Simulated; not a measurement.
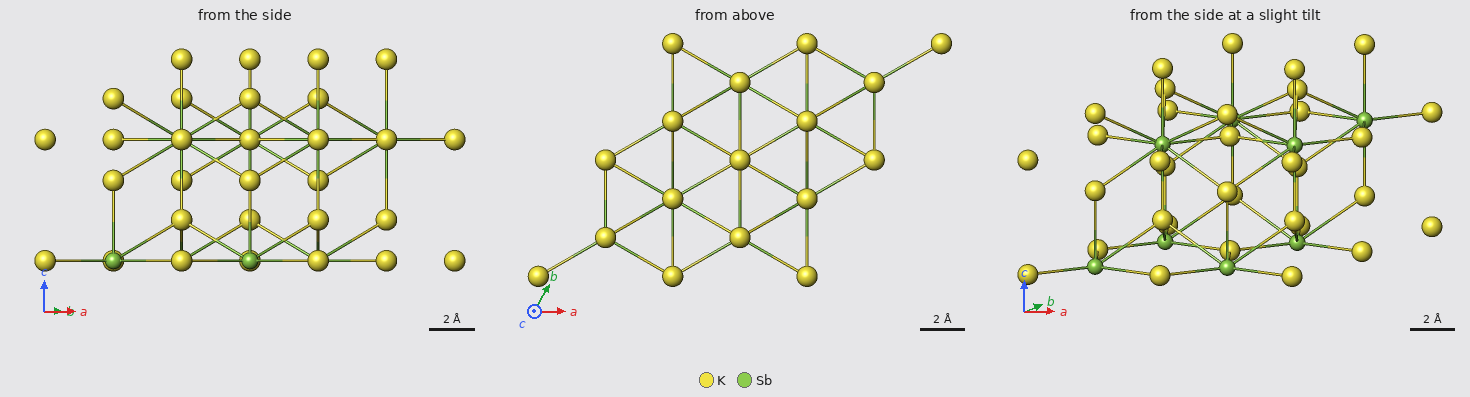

A ball-and-stick picture of a periodic slab, seen from the side, from above and from the side at a slight tilt. The surface normal points up in side views; the vacuum is left out. 2×2 cells are drawn in the plane, with atoms at the edges repeated.

The cell holds 6 K, 2 Sb.

Give the termination of both faces.

Answer. The top face ends in K, the bottom face in K and Sb. The faces differ, so the slab can carry a dipole.

What height do the atoms span?

Answer. About 9 Å from the lowest to the highest atom.

Name the atomic layers in order from the top face down.

Answer. Six planes: K / K / KSb / K / K / KSb.

The structure was taken from a structure as deposited in the Crystallography Open Database. The crystal was then opened or pressed together across a cut. An electronic-structure calculation with the program was run on it.

At this level of theory the run's own cell isn't at rest (forces up to 0.6 eV/Å), so its distances can differ from those at equilibrium, the more so the softer the solid.

Cost: the PBE single point behind this (8 atoms in its input) took 28 s on 2 threads of Arm Neoverse V2, with a peak memory of 0.87 GiB. Launch command: `dft run input.yaml --threads 2 --pin off --max-ram 5120MiB --backend cpu --events-out ev --progress --plain --runs-dir out`. The host was shared, so the time is rough. The program was a development build.
